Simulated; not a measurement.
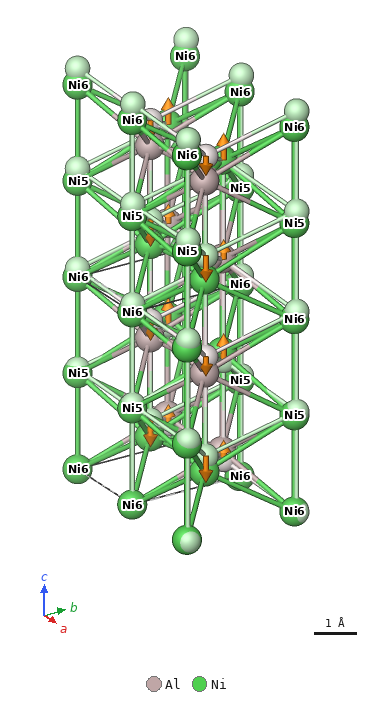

A symmetric starting cell of AlNi2, drawn pale, and a changed version of it, drawn solid. The orange arrows show how the atoms are displaced (without the part that the change of the cell carries along), magnified 2 times. Besides, the cell is strained by −4.1 % along c and −1.1 % across it (volume −6.2 %). The picture is a ball-and-stick view of the cell of the calculation, repeated 2 × 1 × 2 with one cell outlined, seen slightly off an axis.

Computed with DFT PBE, scalar-relativistic, plane waves, PAW. (plane-wave cutoff 420 eV; k-point mesh 12 × 12 × 8; occupations gaussian; smearing width 0.1 eV; no spin polarisation)

### How are the atoms displaced, and what does the calculation give?

Atoms are displaced by up to 0.33 Å (root mean square over those that move 0.29 Å) relative to the cell. No relaxation follows. The starting cell wasn't computed here and needn't be at equilibrium, so pressure and forces aren't due to the change alone. The pressure is 24.0 GPa (not all of it need come from the change, since the unchanged cell can be under pressure at this level too). The principal stresses (compression positive) are 32.4 GPa along c and 19.8 GPa across it. The largest forces, 0.74 eV/Å, act on Al and Ni. The forces have little in common with the displacements (cosine −0.14). Some distances before and after: Ni–Ni 2.766 → 2.543 Å, Al–Ni 2.476 → 2.286 to 2.539 Å, Al–Ni 2.753 → 2.573 Å, Al–Ni 2.375 → 2.269 Å. The space group stays P-3m1 (No. 164).

Timing: the PBE single point behind this (6 atoms in its input) took 14 s (wall time) on one thread (processor not recorded). Launch command: `dft run input.yaml --threads 1 --pin off --max-ram 2560MiB --backend cpu --events-out ev --progress --plain --runs-dir out`. The program was a development build.
